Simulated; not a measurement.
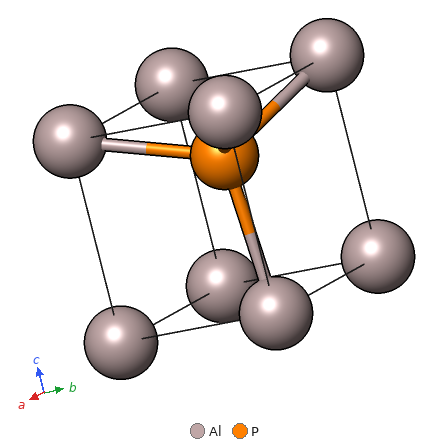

System: substitution (removed P, added Al) in AlP. The picture shows the cell.

Structure:
```
CELL_PARAMETERS angstrom
0.00000 2.75370 2.75370
2.75370 0.00000 2.75370
2.75370 2.75370 0.00000
ATOMIC_POSITIONS crystal
Al 0.00000 0.00000 0.00000
P 0.75000 0.75000 0.75000
```

How it was computed, with an electronic-structure code: charge states of a point defect in a periodic supercell, each relaxed, energies over the elements' standard states with the Fermi level at the host's valence band top, point-charge and potential alignment terms added, no band filling term, levels over that top; plane waves with PAW datasets; energies extrapolated to zero smearing. Level: PBE, allowed.

- host atoms in supercell: 32
- wave cutoff: 420 eV
- k mesh: 2×2×2
- occupations: Gaussian
- smearing width: 0.01 eV
- k shift: (0.5, 0.5, 0.5) (mesh steps)
- start displacement: 0 Å
- defect kind: substitution
- removed element: P
- added element: Al
- defect place: (0.75, 0.75, 0.75) (fraction of the host cell vector)
- host gap: 1.632 eV
- static dielectric xx yy zz: (10.38, 10.38, 10.38)

Describe the result: the formation energy of each charge state against the Fermi level.

The stable charge changes at 0.99 eV (0/−1) and 1.56 eV (−1/−2) above the valence band top. Of the charges run, the lowest is 0 at the valence band top, 0 at mid-gap and −2 at the conduction band bottom, 1.63 eV higher. With the Fermi level at mid-gap the formation energy is 4.6 eV against the elements' standard states.

```
charge  formation energy with the Fermi level at the valence band top (eV)
     0                                                                4.61
    -1                                                                5.60
    -2                                                                7.16
```

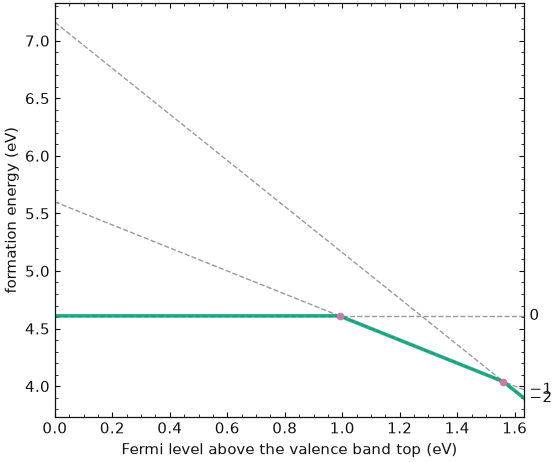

The thick line follows the lowest charge state; the axis spans the host's computed gap.

Keep in mind: charged cell in a neutralising background; coarse k mesh; narrow smearing for a metal; potential alignment in doubt; small supercell; symmetry that the supercell leaves at the site kept.

Wall time of the runs with 32 atoms in the input: PBE single point, 3.9 s; PBE relaxation (3 runs), 18 to 44 s each. They ran on 4 threads of Arm Neoverse V1. Launch command: `dft run input.yaml --threads 4 --pin off --max-ram 6144MiB --backend cpu --events-out ev --progress --plain --runs-dir out`. The times give a sense of scale, and aren't a controlled comparison. The machines were shared, so the times are rough. The program was a development build.
